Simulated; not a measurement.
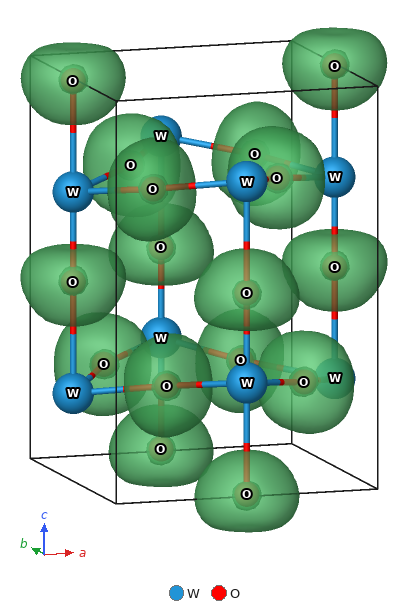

*WO₃. Isosurface of the ELF at 0.6 (green), seen slightly off an axis. Core shells and regions of very low density are left out. Sticks mark near contacts.*

Space group P4/ncc; computed pressure about 2 GPa in this cell.

All numbers below come from DFT, PBE, plane-wave PAW, default files, scalar-relativistic, frozen cores.

In a PAW calculation such maps are meaningful between the atoms, not at the nuclei.

What do the ELF domains correspond to?

Answer. At this value the surface marks out twelve regions wrapped around O (the valence shell of each), counted in one cell of 16 atoms. Regions shared between cells count once.

Values along some short contacts:
W–O (1.76 Å): the ELF peaks at about 0.75 in the valence shell of O, 0.5 Å from its nucleus, and drops to about 0.30 between the two atoms. W–O (1.91 Å): the ELF peaks at about 0.80 in the valence shell of O, 0.6 Å from its nucleus, and drops to about 0.25 between the two atoms.

Does the calculation make it a metal, or give it a gap?

Answer. It is gapped, with a Kohn–Sham gap of 1.1 eV at the computed k-points (the band edges may lie off the mesh, which would make the gap smaller).

Run time: the run behind this (16 atoms in its input) needed 61 s of wall time on one thread of Intel Xeon Platinum 8259CL (Skylake/Cascade Lake), with a peak memory of 0.6 GiB. Launch command: `dft run input.yaml --threads 1 --pin off --max-ram 3072MiB --backend cpu --events-out ev --progress --plain --runs-dir out`. The host was shared with other jobs. The program was a development build.
